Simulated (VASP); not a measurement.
## Molecular dynamics of MgO2 (part 7 of 7)

The same run, continued: MgO2 (18 atoms in the cell); Kohn-Sham DFT of a periodic cell, PBEsol, VASP PAW PBE potentials, recommended, no spin polarisation (VASP 6.6.1); cutoff 520 eV, 2×2×2 k-mesh, fermi-dirac of 0.1034 eV. The structure derives from a Materials Project entry. It belongs to a series of runs on one base structure; here: dynamics (NVT, Langevin thermostat) at 1200 K, volume × 1.04.

Geometry of the input (Å; fractional positions):
```
-3.2518  3.7548  3.5400
-3.2518  -3.7548  -3.5400
1.6259  -4.6935  3.5400
Mg 0.1667  0.5000  0.3333
Mg 0.5000  0.5000  -0.0000
Mg 0.8333  0.5000  0.6667
Mg 0.0000  0.0000  0.0000
Mg 0.3333  -0.0000  0.6667
Mg 0.6667  0.0000  0.3333
O  0.6669  0.2856  0.9050
O  0.0003  0.2856  0.5717
O  0.3336  0.2856  0.2384
O  0.5003  0.7856  0.5717
O  0.8336  0.7856  0.2384
O  0.1669  0.7856  0.9050
O  0.8331  0.2144  0.0950
O  0.1664  0.2144  0.7616
O  0.4997  0.2144  0.4283
O  0.6664  0.7144  0.7616
O  0.9997  0.7144  0.4283
O  0.3331  0.7144  0.0950
```

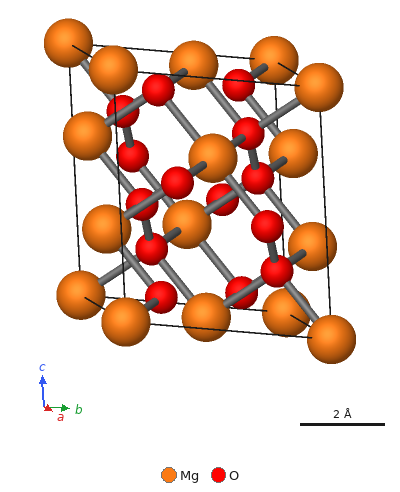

**Figure 1.** The structure as given in the input (ball-and-stick view of the cell of the calculation, seen slightly off an axis). An atom can appear more than once, as a periodic image.

POSCAR
```
MgO2
1.0
   -3.2517574285      3.7548060534      3.5399575539
   -3.2517574285     -3.7548060534     -3.5399575539
    1.6258787143     -4.6935075668      3.5399575539
Mg O
6 12
Direct
    0.1666666667      0.5000000000      0.3333333333
    0.5000000000      0.5000000000      0.0000000000
    0.8333333333      0.5000000000      0.6666666667
    0.0000000000      0.0000000000      0.0000000000
    0.3333333333      0.0000000000      0.6666666667
    0.6666666667      0.0000000000      0.3333333333
    0.6669170000      0.2856070000      0.9050480000
    0.0002503333      0.2856070000      0.5717146667
    0.3335836667      0.2856070000      0.2383813333
    0.5002503333      0.7856070000      0.5717146667
    0.8335836667      0.7856070000      0.2383813333
    0.1669170000      0.7856070000      0.9050480000
    0.8330830000      0.2143930000      0.0949520000
    0.1664163333      0.2143930000      0.7616186667
    0.4997496667      0.2143930000      0.4282853333
    0.6664163333      0.7143930000      0.7616186667
    0.9997496667      0.7143930000      0.4282853333
    0.3330830000      0.7143930000      0.0949520000
```

Launched with:
```bash
cat potpaw_PBE.64/Mg/POTCAR potpaw_PBE.64/O/POTCAR > POTCAR
mpirun -np 1 vasp_std > vasp.out
```

Summary

- outcome: finished
- mean temperature over the second half: 1298 K
- trajectory: 40 frames kept
- space group of the start (tolerance 0.01 Å): R-3m (166)
- electrons treated: 84
- potential energy (free energy of the electrons) (last step): −100.7491 eV
- pressure (without the kinetic term) (last step): −6.09 GPa
- final volume (last step): 194.50 Å³
- largest force (length of the vector) (last step): 2.785 eV/Å
- hardware: 1 thread of Intel Xeon (Granite Rapids), 96 GiB of memory available, shared host
- wall time: 23 min
- peak memory: 0.4 GiB

Notes

The k-point mesh may be coarse for a cell of this size, so the results may not be converged.
